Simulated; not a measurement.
# Calculations on ZnAg

### Relaxation

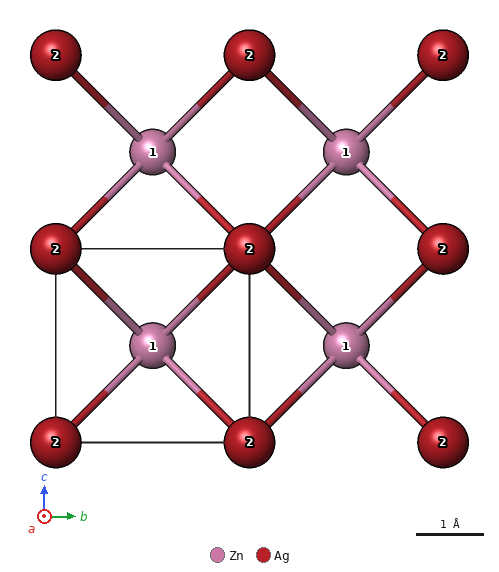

A crystal of ZnAg (set up in Pm-3m), before the relaxation. The picture is a ball-and-stick view of the cell of the calculation, repeated 1 × 2 × 2 with one cell outlined, seen along the a axis.

Case: relaxed at 50 GPa.

Computed with DFT PBE, scalar-relativistic, plane waves, PAW.

Input file:
```yaml
crystal:
  lattice:
    - [2.9280844169, 0.0, 0.0]
    - [0.0, 2.9280844169, 0.0]
    - [0.0, 0.0, 2.9280844169]
  atoms:
    - { symbol: Zn, position: [0.5, 0.5, 0.5] }
    - { symbol: Ag, position: [0.0, 0.0, 0.0] }
basis:
  ecutwfc: 420
kpoints:
  mp_grid: { grid: [14, 14, 14] }
hamiltonian:
  xc: pbe
scf:
  occupations: { method: gaussian, width: 0.1 }
output:
  forces: true
  stress: true
  eigenvalues: true
relax:
  adjacent_minimum: "off"
  f_tol: 0.008
  max_steps: 50
  cell: { stress_tol: 0.08, p_target: 50.0 }
```

Q: Predict the outcome.

A: The atoms keep their places relative to the cell (all moves are under 0.005 Å). The drawn cell changes as follows: a = b = c 2.928 → 2.914 Å (−0.5 %); the volume changes by −1.4 %. Near-neighbour distances that change, for instance: Zn1–Ag2 2.536 → 2.524 Å. The space group stays Pm-3m (No. 221). The energy rises by 52.9 meV per atom in 2 accepted moves (3 points after the start). With the target pressure of 50 GPa, the enthalpy E + pV changes by −2.5 meV per atom. All forces vanish by symmetry, so only the cell relaxes. The pressure goes from 45.51 to 49.96 GPa. The SCF was repeated once at an unchanged geometry on a basis and grid sized afresh for the cell, which shifted the energy by 0.2 meV per atom at most.

Step by step:

```json
{"step": "0", "E − E(0), meV/atom": "0.00", "pressure, GPa": "45.51", "volume, Å³/atom": "12.552", "note": ""}
{"step": "1", "E − E(0), meV/atom": "76.14", "pressure, GPa": "51.90", "volume, Å³/atom": "12.301", "note": ""}
{"step": "2", "E − E(0), meV/atom": "52.73", "pressure, GPa": "49.96", "volume, Å³/atom": "12.374", "note": ""}
{"step": "3", "E − E(0), meV/atom": "52.94", "pressure, GPa": "49.96", "volume, Å³/atom": "12.374", "note": "same geometry, new basis"}
```

### Relaxation

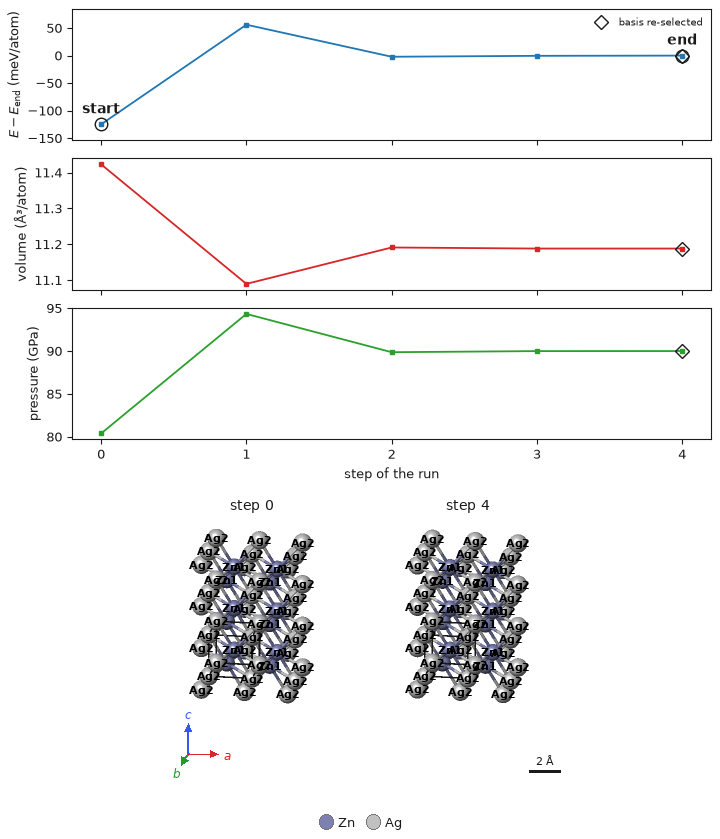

First and last geometry of a relaxation of a crystal of ZnAg (set up in Pm-3m), with the history of the run. A ball-and-stick model of the cell of the calculation, repeated 2 × 2 × 3 with one cell outlined, seen from a free direction.

Case: relaxed at 90 GPa.

Computed with an electronic-structure code, DFT PBE, scalar-relativistic, plane waves, PAW. (plane-wave cutoff 420 eV; k-point mesh 14 × 14 × 14; occupations gaussian; smearing width 0.1 eV; target pressure 90 GPa; no spin polarisation; cell and atoms relaxed; force threshold 0.008 eV/Å; at most 50 steps)

Did the run converge, and what did it change?

It converged. After 3 accepted moves (4 points after the start) the energy has risen by 125 meV per atom. With the target pressure of 90 GPa, the enthalpy E + pV changes by −7.1 meV per atom. All forces vanish by symmetry, so only the cell relaxes. The pressure goes from 80.38 to 90.00 GPa. At 1 point the geometry stayed and the basis and grid were re-selected for the new cell (energy shift of 0.4 meV per atom at most each time). The atoms keep their places relative to the cell (all moves are under 0.005 Å). The drawn cell changes as follows: a = b = c 2.838 → 2.818 Å (−0.7 %); the volume changes by −2.1 %. Among the contacts that change: Ag2–Ag2 2.838 → 2.818 Å, Zn1–Ag2 2.457 → 2.440 Å. The space group stays Pm-3m (No. 221).

### A change

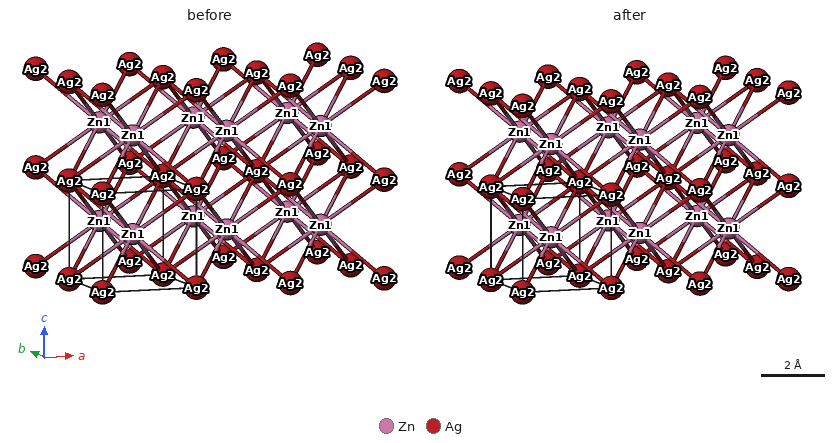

Left: crystalline ZnAg (set up in Pm-3m). Right: the same structure after one change, at the same scale. A ball-and-stick model of the cell of the calculation, repeated 3 × 2 × 2 with one cell outlined, seen slightly off an axis.

Method: DFT PBE, scalar-relativistic, plane waves, PAW. Settings: plane-wave cutoff 420 eV; k-point mesh 14 × 14 × 14; occupations gaussian; smearing width 0.1 eV; no spin polarisation.

The crystal is put under a hydrostatic pressure of 25 GPa. Cell and atoms are relaxed at that pressure.

### And its effect?

The energy rises by 163 meV per atom. The pressure goes from 0.0 to 25.0 GPa. The volume changes by −15.6 %, with a = b = c 3.182 → 3.007 Å (−5.5 %). No atom moves by more than 0.005 Å relative to the cell. Near-neighbour distances before and after: Ag–Zn 2.756 → 2.604 Å. The space group stays Pm-3m (No. 221).

Cost: 4 of the runs behind this (inputs of 2 atoms) took 15 to 35 s of wall time each, on one thread (processor not recorded). Among them: PBE cell relaxation, 35 s. The program was a development build.
